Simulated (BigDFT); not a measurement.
System: LiAg, space group Pm-3m (No. 221).

Input of the run:
```
dft:
  hgrids: [0.42783, 0.42783, 0.42783]
  rmult: [10.0, 8.0]
  ixc: PBE
  gnrm_cv: 3.e-05
  ncong: 1
  idsx: 6
  itermax: 4
  nrepmax: 1
kpt:
  method: mpgrid
  ngkpt: [5, 5, 5]
mix:
  iscf: 17
  itrpmax: 70
  rpnrm_cv: 3.e-09
  norbsempty: 6
  tel: 0.00183747
  occopt: 2
  alphamix: 0.5
  alphadiis: 1.0
ig_occupation:
  Ag: {4d: 10.0, 5p: 0.0, 5s: 1.0}
  Li: {1s: 2.0, 2p: 0.0, 2s: 1.0}
posinp:
  units: atomic
  cell: [5.986652363, 5.986652363, 5.986652363]
  positions:
  - {Ag: [2.993326181, 2.993326181, 2.993326181]}
  - {Li: [0.0, 0.0, 0.0]}
```

Command:
```bash
OMP_NUM_THREADS=1 bigdft
```

Method: DFT in wavelets with pseudopotentials, no spin polarisation; energies at scaled volumes of the given cell, shape and fractions fixed, counted from the fit's minimum, third-order Birch-Murnaghan fit (BigDFT 1.9.6). Level: PBE.

- k mesh: 5×5×5
- occupations: Fermi–Dirac
- smearing width: 0.05 eV
- potentials: GTH PBE
- program settings: supercell 1,0,0,0,1,0,0,0,1, grid points 14,14,14

What does the calculation give for the energy and pressure against volume? The volume takes the values 14.94, 15.26, 15.58, 15.90, 16.22, 16.53, 16.85 Å³/atom.

A third-order Birch–Murnaghan fit gives V0 = 15.68 Å³/atom, B0 = 47.1 GPa and B′ = 4.6. The energy is 5.48 meV/atom at volume 14.94 Å³/atom and 11.32 meV/atom at 16.85 Å³/atom; the lowest computed point is at volume 15.58 Å³/atom (0.09 meV/atom), in a single well. The pressure falls from 2.52 GPa at volume 14.94 Å³/atom to −2.88 GPa at 16.85 Å³/atom, and changes sign near 15.68 Å³/atom.

```
volume (Å³/atom)  energy (meV/atom)  pressure (GPa)
           14.94               5.48            2.52
           15.26               1.69            1.33
           15.58               0.09            0.30
           15.90               0.45           -0.64
           16.22               2.57           -1.47
           16.53               6.25           -2.21
           16.85              11.32           -2.88
```

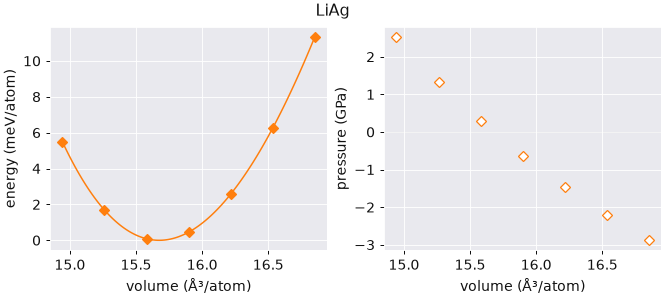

Keep in mind: coarse mesh.

Timing: the PBE equation of state behind this took 32 min of wall time on one thread of Intel Xeon at 2.7 GHz. The host was shared with other jobs, which can slow a run.
